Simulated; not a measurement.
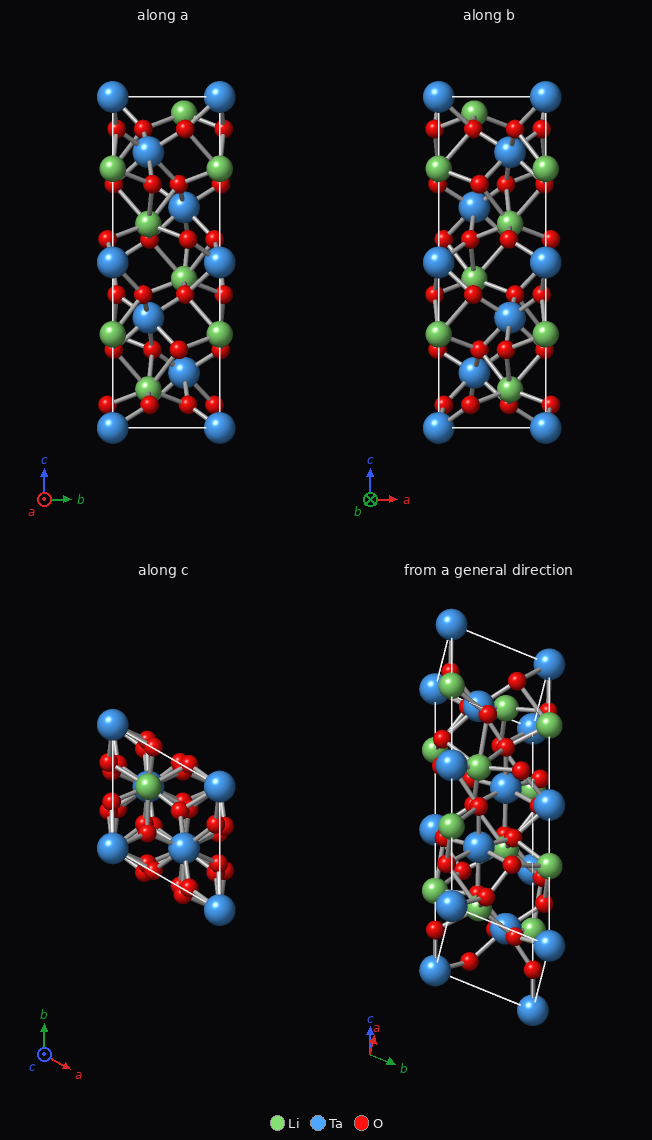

The crystal in a ball-and-stick representation, seen along the a axis, along the b axis, along the c axis and from a general direction. One conventional unit cell is framed, with atoms on its boundary repeated.

The composition is LiTaO$_{3}$.

> Which atoms are bonded to Li?

Each Li has six O.

> Which atoms are bonded to O?

Each O has two Li and two Ta.

> Is the bonded network molecular, chain-like, layered or three-dimensional?

The bonds build a three-dimensional framework.

The initial geometry was a structure listed in the Materials Project. It is drawn as it came out of a relaxation with DFT, PBEsol, plane waves, PAW.

The PBEsol relaxation behind this (10 atoms in its input) took 47 s of wall time on 4 threads of Arm Neoverse V1, with a peak memory of 0.47 GiB. The host was shared, and the program was a development build.
